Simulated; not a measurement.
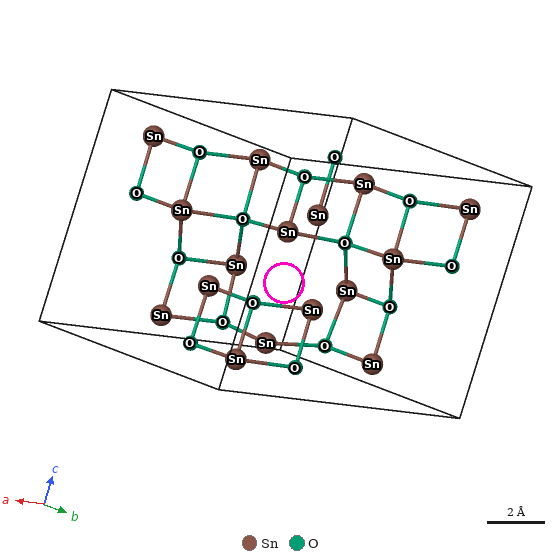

A ball-and-stick rendering, viewed from a general direction. The edges of the supercell are marked. The host is SnO, in a cell of 32 sites, and the cell carries a charge of +1. A ring marks the defect's site.

Question: Where does the cell differ from the host, and how?

Answer: An oxygen vacancy. Around the empty site lie four Sn and four O at about 2.4 to 2.7 Å.

Theory: DFT PBE, scalar-relativistic, plane waves, PAW. Numerical settings: a cutoff energy of 420 eV, the zone sampled with 3×3×3 points, Gaussian smearing of 0.02 eV, collinear spins.

Question: Does the calculation give a net moment?

Answer: No net moment in this solution; with an odd number of electrons that comes from partly filled bands.

The atoms were relaxed in the host's cell with the program, DFT PBE, scalar-relativistic, plane waves, PAW.

The PBE relaxation behind this (31 atoms in its input) took 7.5 min (wall time) on 4 threads of Intel Xeon at 2.5 GHz (Skylake/Cascade Lake), with a peak memory of 3.8 GiB. The machine was shared with other jobs. The program was a development build.
